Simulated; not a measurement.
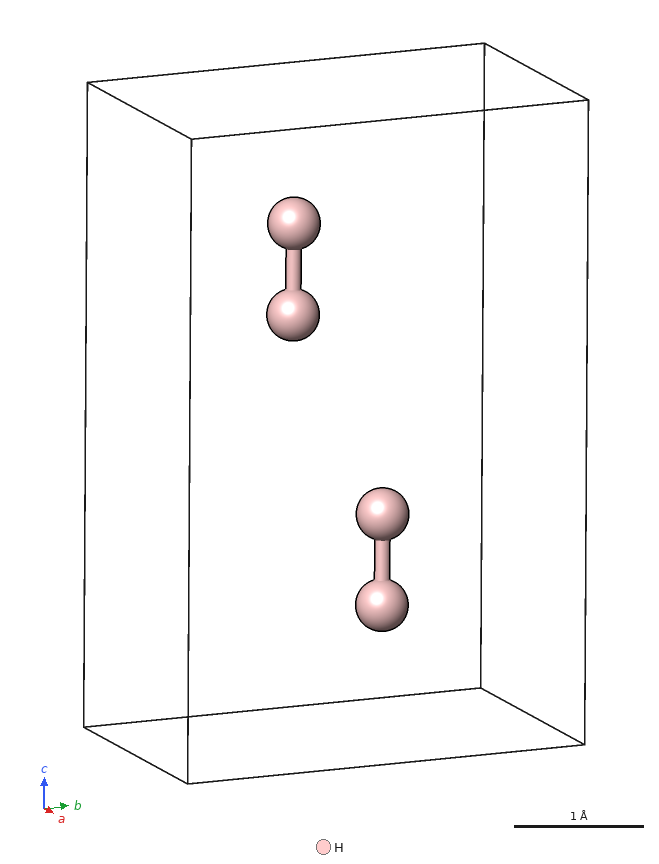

A ball-and-stick rendering, viewed slightly off an axis. The parallelepiped is the unit cell. Finite groups of bonded atoms are drawn whole.

Lattice parameters: a = 3.91 Å, b = 4.06 Å, c = 5.05 Å, α = 90.79°, β = 88.37°, γ = 118.81°.

Bonds shown: H–H up to 0.85 Å (cut-off distances).

How many atoms count towards one cell?

4 (hydrogen), counting shared atoms by their share.

What lies around H?

One H at about 0.7 Å.

Describe the bonded network.

The bonds build separate H2 groups.

Provenance: a structure listed in the Materials Project. The cell was then strained or its atoms displaced on purpose. A calculation with the program used it as input.

At this level of theory the cell isn't at rest (force components up to 1.5 eV/Å), so its distances can differ from those at equilibrium, the more so the softer the solid.

Cost: the PBE single point behind this (4 atoms in its input) needed 8 s of wall time on one thread (processor not recorded). Command: `dft run input.yaml --threads 1 --pin off --max-ram 1331MiB --backend cpu --events-out ev --progress --plain --runs-dir out`. The program was a development build.
